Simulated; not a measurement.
System: C, space group Fmmm (No. 69).

Structure:
```xyz
2
Lattice="0.0000 2.1270 3.3480 1.2280 0.0000 3.3480 1.2280 2.1270 0.0000" Properties=species:S:1:pos:R:3 pbc="T T T"
C     1.2280    0.7090    3.3480
C     1.2280    3.5450    3.3480
```

Calculation: biaxial strain in the xy plane and strain along z of a crystal, fractional coordinates fixed, by plane-wave density functional theory with PAW datasets, free energies less that of the undisturbed cell. Level: LDA, no spin polarisation.

- wave cutoff: 420 eV
- k mesh: 14×14×14
- occupations: Gaussian
- smearing width: 0.05 eV
- k shift: (0, 0, 0) (mesh steps)
- start: as given

Predict the map of the energy change over strain zz and strain xx = yy. The grid: strain zz −0.03, −0.015, 0, 0.015, 0.03 ; strain xx = yy −0.03, −0.015, 0, 0.015, 0.03.

The energy change is least, −0.02 meV/atom, at strain zz of 0.015 and strain xx = yy of 0, and largest, 77.92 meV/atom, at strain zz of −0.03 and strain xx = yy of 0.03. Near the origin the softest direction lies along strain zz; the curvature across the valley is 83.4 times that along it.

Energy change (meV/atom); rows strain xx = yy, columns strain zz:
|  | −0.03 | −0.015 | 0 | 0.015 | 0.03 |
| --- | --- | --- | --- | --- | --- |
| −0.03 | 48.38 | 47.69 | 47.47 | 47.61 | 48.03 |
| −0.015 | 7.55 | 6.75 | 6.43 | 6.49 | 6.87 |
| 0 | 1.30 | 0.39 | 0.00 | −0.02 | 0.27 |
| 0.015 | 25.89 | 24.90 | 24.41 | 24.31 | 24.56 |
| 0.03 | 77.92 | 76.84 | 76.27 | 76.12 | 76.29 |

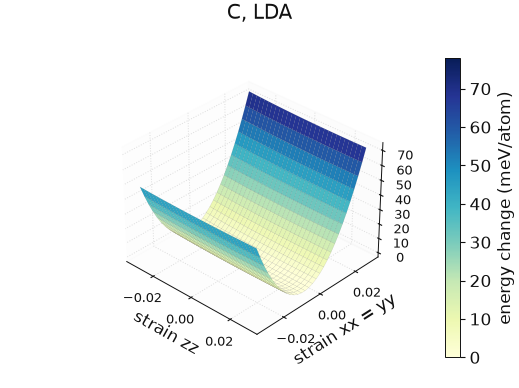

Caveats: reference crystal is not relaxed.

Run times: 25 of the runs behind this (LDA single point; inputs of 2 atoms) took 2.2 to 7.5 s of wall time each (median 2.7 s), on one thread of Arm Neoverse N1 or virtual AMD Turin (Zen 5). Launch command of the longest: `dft run input.yaml --threads 1 --pin off --max-ram 1228MiB --backend cpu --events-out ev --progress --plain --runs-dir out`. The hosts were shared with other jobs. The program was a development build.
